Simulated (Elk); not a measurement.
**Run report: MoS2, single-point calculation**

MoS2 (P1, 3 atoms in the cell), computed with DFT, PBE, all-electron APW+lo, Dirac cores, scalar-relativistic bands (Elk 11.2.3 (patched build)).

The structure derives from an entry of the Crystallography Open Database. The run did not end well. It belongs to a series of runs on one base structure; here: equal xy, yz and zx shear strains of -3 %.

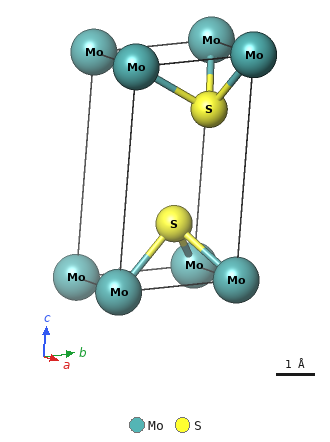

Figure 1. The input geometry (ball-and-stick view of the reduced cell, seen slightly off an axis).

Input file (elk.in):
```
tasks
  0
  110
  115
  21

xctype
  20

rgkmax
  8.0

gmaxvr
  16.0

lmaxapw
  10

lmaxo
  7

lmaxi
  3

nrmtscf
  2.0

nempty
  8

epspot
  1e-06

epsengy
  1e-05

maxscl
  120

hmaxvr
  6.0

lradstp
  4

swidth
  0.002

tforce
  .true.

sppath
  './'

avec
  2.78914923307 1.50707019297 11.50070557539
  -3.18805584763 1.59672826917 11.59036365159
  -0.12180713563 -3.62451221232 11.62318078514

atoms
  2
  'Mo.in'
  1
  0.000000000000 0.000000000000 0.000000000000   0.000 0.000 0.000
  'S.in'
  2
  0.748400000000 0.748400000000 0.748400000000   0.000 0.000 0.000
  0.584900000000 0.584900000000 0.584900000000   0.000 0.000 0.000

ngridk
  12 12 12

plot1d
  9 40
  0.0000000000 0.0000000000 0.0000000000
  -0.0000000000 -0.0000000000 -0.5000000000
  0.5000000000 0.5000000000 0.5000000000
  0.0000000000 0.0000000000 0.0000000000
  0.0000000000 -0.5000000000 -0.0000000000
  0.5000000000 -0.0000000000 -0.0000000000
  0.0000000000 0.0000000000 0.0000000000
  0.5000000000 -0.0000000000 0.5000000000
  -0.0000000000 -0.5000000000 -0.5000000000
```

Run as:
```bash
OMP_NUM_THREADS=1 elk
```

INFO.OUT (set-up, first and last loops):
```
┌─────────────────────────┐
│ Elk code version 11.2.3 │
└─────────────────────────┘

All units are atomic (Hartree, Bohr, etc.)

┌─────────────────────────────────────────────────┐
│ Ground-state run starting from atomic densities │
└─────────────────────────────────────────────────┘

Lattice vectors :
   2.789149233       1.507070193       11.50070558
  -3.188055848       1.596728269       11.59036365
 -0.1218071356      -3.624512212       11.62318079

Reciprocal lattice vectors :
   1.063675651      0.6259557764      0.2063417652
  -1.039667643      0.5939251678      0.1743111566
 -0.1573531669E-01  -1.211608253      0.1625871402

Unit cell volume      :    357.7810189
Brillouin zone volume :   0.6933017693

Muffin-tin inner radius fraction :   0.1000000000E-01

Nuclei treated as point charges

Species : 1 (Mo)
 parameters loaded from : Mo.in
 name : molybdenum
 nuclear charge    :   -42.00000000
 electronic charge :    42.00000000
 atomic mass :    174887.9214
 muffin-tin radius :    2.220000000
 number of radial points in muffin-tin :   1197
 inner part over the whole radius :   0.9751316717E-02
 number on inner part of muffin-tin    :    861
 approximate nuclear radius :   0.8334154960E-04
 number of mesh points to nuclear radius :    458
 atomic positions (lattice), magnetic fields (Cartesian) :
  1 :   0.00000000  0.00000000  0.00000000    0.00000000  0.00000000  0.00000000

Species : 2 (S)
 parameters loaded from : S.in
 name : sulphur
 nuclear charge    :   -16.00000000
 electronic charge :    16.00000000
 atomic mass :    58450.91931
 muffin-tin radius :    1.880000000
 number of radial points in muffin-tin :    797
 inner part over the whole radius :   0.9905495551E-02
 number on inner part of muffin-tin    :    565
 approximate nuclear radius :   0.6195814986E-04
 number of mesh points to nuclear radius :    278
 atomic positions (lattice), magnetic fields (Cartesian) :
  1 :   0.74840000  0.74840000  0.74840000    0.00000000  0.00000000  0.00000000
  2 :   0.58490000  0.58490000  0.58490000    0.00000000  0.00000000  0.00000000

Total number of atoms per unit cell :    3
Total muffin-tin volume :    101.4960287
 ratio of muffin-tin to unit cell volume :   0.2836819823

Spin treatment :
 spin-unpolarised

Number of Bravais lattice symmetries :    2
Number of crystal symmetries         :    1
Crystal has no inversion symmetry
Complex Hermitian eigensolver will be used

k-point grid :     12    12    12
k-point offset :    0.000000000       0.000000000       0.000000000
k-point set is reduced with full crystal symmetry group
Total number of k-points :     1728

Muffin-tin radius times maximum |G+k| :    8.000000000
 using average radius
Maximum |G+k| for APW functions       :    4.013377926
Maximum (1/2)|G+k|²                   :    8.053601190
Maximum |G| for potential and density :    16.00000000
Constant for pseudocharge density :    9
 order of it for each species :   16  16
 order of it for pair densities of each species (exact exchange by exxq0 0: 17) :   16  11
Radial integration step length :    4

G-vector grid sizes :     63    63    63
Number of G-vectors :    24723

Maximum angular momentum used for
 APW functions            :   10
 outer part of muffin-tin :    7
 inner part of muffin-tin :    3

Total nuclear charge    :   -74.00000000
Total core charge       :    48.00000000
Total valence charge    :    26.00000000
Total excess charge     :    0.000000000
Total electronic charge :    74.00000000

Effective Wigner radius, rₛ :    1.048976251

Number of empty states         :     24
Total number of valence states :     38
Total number of core states    :     48

Third-order local-orbitals added for an l without core states : T
Total number of local-orbitals :     48

Exchange-correlation functional :     20     0     0
 Perdew-Burke-Ernzerhof, Phys. Rev. Lett. 77, 3865 (1996)
 gradient requirement :    1
 generalised gradient approximation (GGA)

Smearing type :    3
 Fermi-Dirac
Smearing width :   0.2000000000E-02
Effective electronic temperature (K) :    631.5500496

Mixing type :    3
 Broyden mixing, J. Phys. A: Math. Gen. 17, L317 (1984)

Kohn-Sham potential initialised from atomic data

┌──────────────────────────────┐
│ Self-consistent loop started │
└──────────────────────────────┘

┌─────────────────┐
│ Loop number : 1 │
└─────────────────┘

Energies :
 Fermi                       :     0.23598086843942
 sum of occupied eigenvalues :     -2859.7765029592
 electron kinetic            :      4996.2680074346
 core electron kinetic       :      4877.9690386147
 Coulomb                     :     -9670.2499611735
 Coulomb potential           :     -7634.4295407181
 nuclear-nuclear             :     -484.69738083308
 electron-nuclear            :     -10746.470140959
 Hartree                     :      1560.9175606181
 Madelung                    :     -5853.0351908145
 xc potential                :     -221.61496967570
 exchange                    :     -171.56031519916
 correlation                 :     -3.4873655081216
 electron entropic           :    -0.17407296310183E-06
 total energy                :     -4849.0296346203

Density of states at Fermi energy :   0.4630025888E-02
 (states/Hartree/unit cell)

Estimated indirect band gap :   0.2976717646E-01
 from k-point 943 to k-point 409
Estimated direct band gap   :   0.5247301000E-01
 at k-point 943

Charges :
 core                        :    48.00000000
 valence                     :    26.00000000
 interstitial                :    7.763598896
 muffin-tins (core leakage)
  species : 1 (Mo)
   atom 1                    :    38.69935815     (  0.6500710423E-05)
  species : 2 (S)
   atom 1                    :    13.77037666     (  0.5910470718E-03)
   atom 2                    :    13.76666630     (  0.5909455359E-03)
 total in muffin-tins        :    66.23640110
 total calculated charge     :    73.99851973
 total charge                :    74.00000000
 error                       :   0.1480272190E-02

┌─────────────────┐
│ Loop number : 2 │
└─────────────────┘

Energies :
 Fermi                       :     0.23603374926197
 sum of occupied eigenvalues :     -2859.8198502285
 electron kinetic            :      4996.1854699824
 core electron kinetic       :      4877.8177876905
 Coulomb                     :     -9670.3777214124
 Coulomb potential           :     -7634.0797340544
 nuclear-nuclear             :     -484.69738083308
 electron-nuclear            :     -10747.079873866
 Hartree                     :      1561.3995332871
 Madelung                    :     -5853.3378543853
 xc potential                :     -221.92558615647
 exchange                    :     -171.56776962021
 correlation                 :     -3.4876988837725
 electron entropic           :    -0.18548247537058E-06
 total energy                :     -4849.2477201195

Density of states at Fermi energy :   0.4988079839E-02
 (states/Hartree/unit cell)

Estimated indirect band gap :   0.2991746556E-01
 from k-point 943 to k-point 1465
Estimated direct band gap   :   0.5272440104E-01
 at k-point 943

Charges :
 core                        :    48.00000000
 valence                     :    26.00000000
 interstitial                :    7.757344216
 muffin-tins (core leakage)
  species : 1 (Mo)
   atom 1                    :    38.72345968     (  0.6485438742E-05)
  species : 2 (S)
   atom 1                    :    13.76143980     (  0.5913464075E-03)
   atom 2                    :    13.75775630     (  0.5912419321E-03)
 total in muffin-tins        :    66.24265578
 total calculated charge     :    73.99851869
 total charge                :    74.00000000
 error                       :   0.1481306908E-02

RMS change in Kohn-Sham potential (target) :   0.3336536231     (  0.1000000000E-05)
Absolute change in total energy (target)   :   0.2180854992     (  0.1000000000E-04)

[... loops left out ...]

┌──────────────────┐
│ Loop number : 15 │
└──────────────────┘

Energies :
 Fermi                       :     0.33938893271503
 sum of occupied eigenvalues :     -2852.6841578326
 electron kinetic            :      5000.6724406375
 core electron kinetic       :      4877.2840469478
 Coulomb                     :     -9673.4549924552
 Coulomb potential           :     -7625.4050275422
 nuclear-nuclear             :     -484.69738083308
 electron-nuclear            :     -10761.971521263
 Hartree                     :      1573.2139096413
 Madelung                    :     -5860.7524786841
 xc potential                :     -227.95157092786
 exchange                    :     -171.79933636708
 correlation                 :     -3.4933225072188
 electron entropic           :    -0.79889401206355E-06
 total energy                :     -4848.0752114909

Density of states at Fermi energy :   0.2680796587E-01
 (states/Hartree/unit cell)

Estimated indirect band gap :   0.2333265087E-01
 from k-point 943 to k-point 1157
Estimated direct band gap   :   0.5865433800E-01
 at k-point 415

Charges :
 core                        :    48.00000000
 valence                     :    26.00000000
 interstitial                :    7.518257741
 muffin-tins (core leakage)
  species : 1 (Mo)
   atom 1                    :    39.39629211     (  0.6129824737E-05)
  species : 2 (S)
   atom 1                    :    13.54370343     (  0.5926073363E-03)
   atom 2                    :    13.54174672     (  0.5924372030E-03)
 total in muffin-tins        :    66.48174226
 total calculated charge     :    73.99854206
 total charge                :    74.00000000
 error                       :   0.1457936132E-02

RMS change in Kohn-Sham potential (target) :   0.9232827728E-06 (  0.1000000000E-05)
Absolute change in total energy (target)   :   0.7603929862E-04 (  0.1000000000E-04)

┌──────────────────┐
│ Loop number : 16 │
└──────────────────┘
```

File EVALCORE.OUT:
```
Species :    1 (Mo), atom :    1
 n =  1, l =  0, k =  1 :   -727.7000012
 n =  2, l =  0, k =  1 :   -102.3993975
 n =  2, l =  1, k =  1 :   -94.16551240
 n =  2, l =  1, k =  2 :   -90.24952505
 n =  3, l =  0, k =  1 :   -17.08081882
 n =  3, l =  1, k =  1 :   -13.94830018
 n =  3, l =  1, k =  2 :   -13.30345449
 n =  3, l =  2, k =  2 :   -7.768370949
 n =  3, l =  2, k =  3 :   -7.646261966

Species :    2 (S), atom :    1
 n =  1, l =  0, k =  1 :   -87.86896113
 n =  2, l =  0, k =  1 :   -7.245642623
 n =  2, l =  1, k =  1 :   -5.247221919
 n =  2, l =  1, k =  2 :   -5.200862466

Species :    2 (S), atom :    2
 n =  1, l =  0, k =  1 :   -87.86917975
 n =  2, l =  0, k =  1 :   -7.245802417
 n =  2, l =  1, k =  1 :   -5.247387516
 n =  2, l =  1, k =  2 :   -5.201027668
```

File LINENGY.OUT:
```
Species : 1 (Mo), atom : 1
 APW functions :
  l = 0, energy derivative = 0 :   0.1500000000
  l = 1, energy derivative = 0 :   0.1500000000
  l = 2, energy derivative = 0 :   0.1500000000
  l = 3, energy derivative = 0 :   0.1500000000
  l = 4, energy derivative = 0 :   0.1500000000
  l = 5, energy derivative = 0 :   0.1500000000
  l = 6, energy derivative = 0 :   0.1500000000
  l = 7, energy derivative = 0 :   0.1500000000
  l = 8, energy derivative = 0 :   0.1500000000
  l = 9, energy derivative = 0 :   0.1500000000
  l = 10, energy derivative = 0 :   0.1500000000
 local-orbital functions :
  l.o. = 1, l = 0, energy derivative = 0 :   0.1500000000
  l.o. = 1, l = 0, energy derivative = 1 :   0.1500000000
  l.o. = 2, l = 1, energy derivative = 0 :   0.1500000000
  l.o. = 2, l = 1, energy derivative = 1 :   0.1500000000
  l.o. = 3, l = 2, energy derivative = 0 :   0.1500000000
  l.o. = 3, l = 2, energy derivative = 1 :   0.1500000000
  l.o. = 4, l = 0, energy derivative = 0 :   0.1500000000
  l.o. = 4, l = 0, energy derivative = 0 :   -1.933797069
  l.o. = 5, l = 1, energy derivative = 0 :   0.1500000000
  l.o. = 5, l = 1, energy derivative = 0 :  -0.9665932980
  l.o. = 6, l = 2, energy derivative = 0 :   0.1500000000
  l.o. = 6, l = 2, energy derivative = 0 :   0.4893745955

Species : 2 (S), atom : 1
 APW functions :
  l = 0, energy derivative = 0 :   0.1500000000
  l = 1, energy derivative = 0 :   0.1500000000
  l = 2, energy derivative = 0 :   0.1500000000
  l = 3, energy derivative = 0 :   0.1500000000
  l = 4, energy derivative = 0 :   0.1500000000
  l = 5, energy derivative = 0 :   0.1500000000
  l = 6, energy derivative = 0 :   0.1500000000
  l = 7, energy derivative = 0 :   0.1500000000
  l = 8, energy derivative = 0 :   0.1500000000
  l = 9, energy derivative = 0 :   0.1500000000
  l = 10, energy derivative = 0 :   0.1500000000
 local-orbital functions :
  l.o. = 1, l = 0, energy derivative = 0 :   0.1500000000
  l.o. = 1, l = 0, energy derivative = 1 :   0.1500000000
  l.o. = 2, l = 1, energy derivative = 0 :   0.1500000000
  l.o. = 2, l = 1, energy derivative = 1 :   0.1500000000
  l.o. = 3, l = 0, energy derivative = 0 :   0.1500000000
  l.o. = 3, l = 0, energy derivative = 0 :   0.3063031756
  l.o. = 4, l = 2, energy derivative = 0 :   0.3000000000
  l.o. = 4, l = 2, energy derivative = 1 :   0.3000000000
  l.o. = 5, l = 2, energy derivative = 0 :   0.3000000000
  l.o. = 5, l = 2, energy derivative = 1 :   0.3000000000
  l.o. = 5, l = 2, energy derivative = 2 :   0.3000000000

Species : 2 (S), atom : 2
 APW functions :
  l = 0, energy derivative = 0 :   0.1500000000
  l = 1, energy derivative = 0 :   0.1500000000
  l = 2, energy derivative = 0 :   0.1500000000
  l = 3, energy derivative = 0 :   0.1500000000
  l = 4, energy derivative = 0 :   0.1500000000
  l = 5, energy derivative = 0 :   0.1500000000
  l = 6, energy derivative = 0 :   0.1500000000
  l = 7, energy derivative = 0 :   0.1500000000
  l = 8, energy derivative = 0 :   0.1500000000
  l = 9, energy derivative = 0 :   0.1500000000
  l = 10, energy derivative = 0 :   0.1500000000
 local-orbital functions :
  l.o. = 1, l = 0, energy derivative = 0 :   0.1500000000
  l.o. = 1, l = 0, energy derivative = 1 :   0.1500000000
  l.o. = 2, l = 1, energy derivative = 0 :   0.1500000000
  l.o. = 2, l = 1, energy derivative = 1 :   0.1500000000
  l.o. = 3, l = 0, energy derivative = 0 :   0.1500000000
  l.o. = 3, l = 0, energy derivative = 0 :   0.3063594011
  l.o. = 4, l = 2, energy derivative = 0 :   0.3000000000
  l.o. = 4, l = 2, energy derivative = 1 :   0.3000000000
  l.o. = 5, l = 2, energy derivative = 0 :   0.3000000000
  l.o. = 5, l = 2, energy derivative = 1 :   0.3000000000
  l.o. = 5, l = 2, energy derivative = 2 :   0.3000000000
```

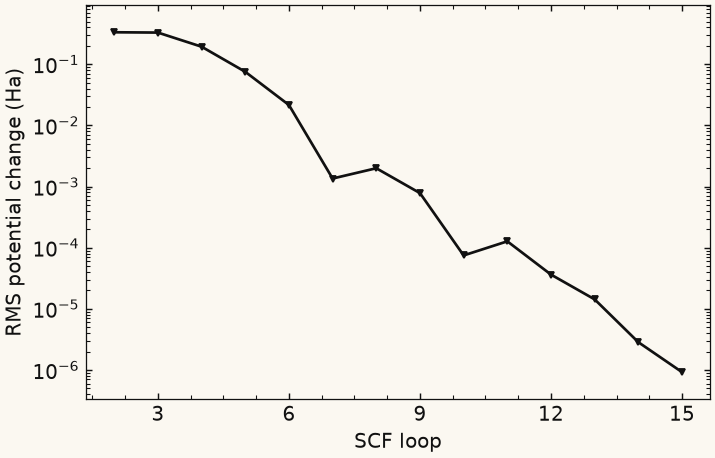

Figure 2. Convergence of the self-consistent field: RMS potential change against the SCF loop. The run ended after 15 loops.

What the run reported:

- outcome: stopped at the time limit
- space group (tolerance 0.01 Å): P1 (1)
- hardware: 1 thread of Arm Neoverse V1, 24 GiB of memory available, shared host
- wall time: 78 min
- peak memory: 0.68 GiB

What went wrong:

The run was cut off by its time limit, so the output is incomplete.
